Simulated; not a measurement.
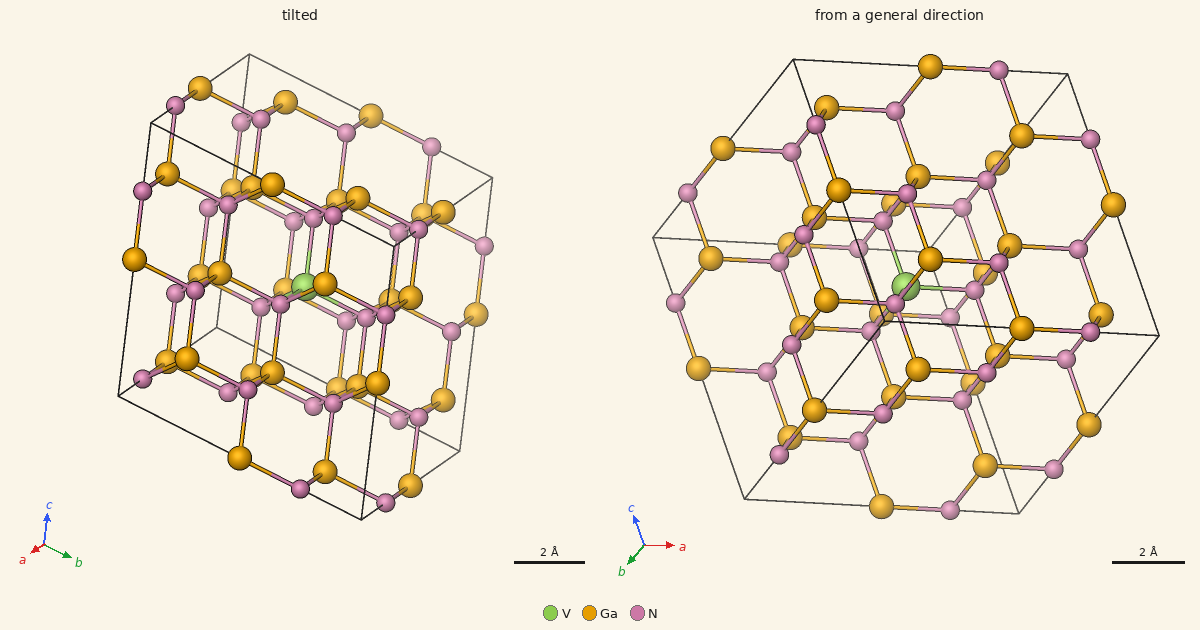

We look at a ball-and-stick model of the crystal slightly off an axis and from a general direction. The box is the supercell; atoms on or close to its faces, edges and corners are drawn wherever they repeat. The host is GaN, in a cell of 32 sites, and the cell is neutral.

### How does this supercell depart from the perfect host?

Vanadium on a gallium site (a substitutional impurity). It is bonded to four N in a tetrahedral arrangement at about 2.0 Å.

Run with DFT PBE, scalar-relativistic, plane waves, PAW and these settings: 420 eV cutoff, the zone sampled with 2×2×2 points, Gaussian smearing of 0.01 eV, collinear spins.

### Does the defect carry a magnetic moment?

Yes, a net moment of 2.0 μB per cell in this solution.

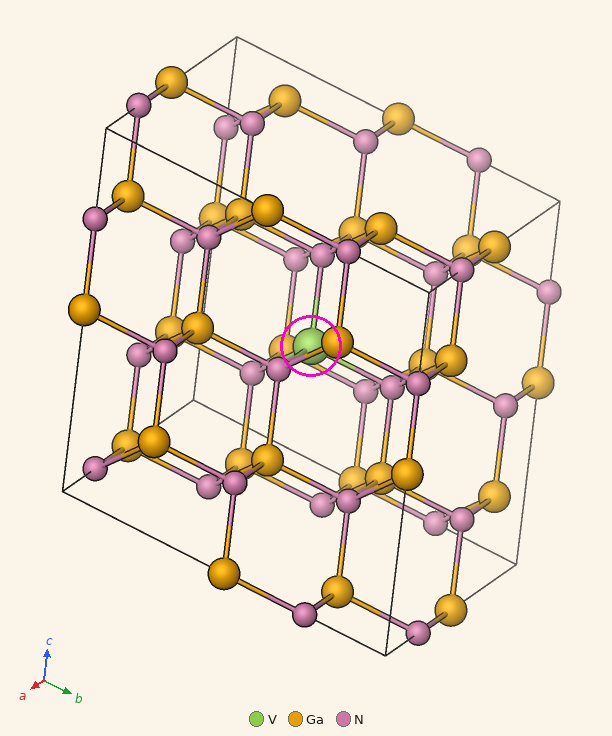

The same cell with a ring at the defect's site.

The atoms were relaxed in the host's cell with DFT PBE, scalar-relativistic, plane waves, PAW.

A run of the PBE relaxation behind this (32 atoms in its input) took 31 s (wall time) on 4 threads of Arm Neoverse V2, with a peak memory of 1.6 GiB. The machine was shared with other jobs. The program was a development build.
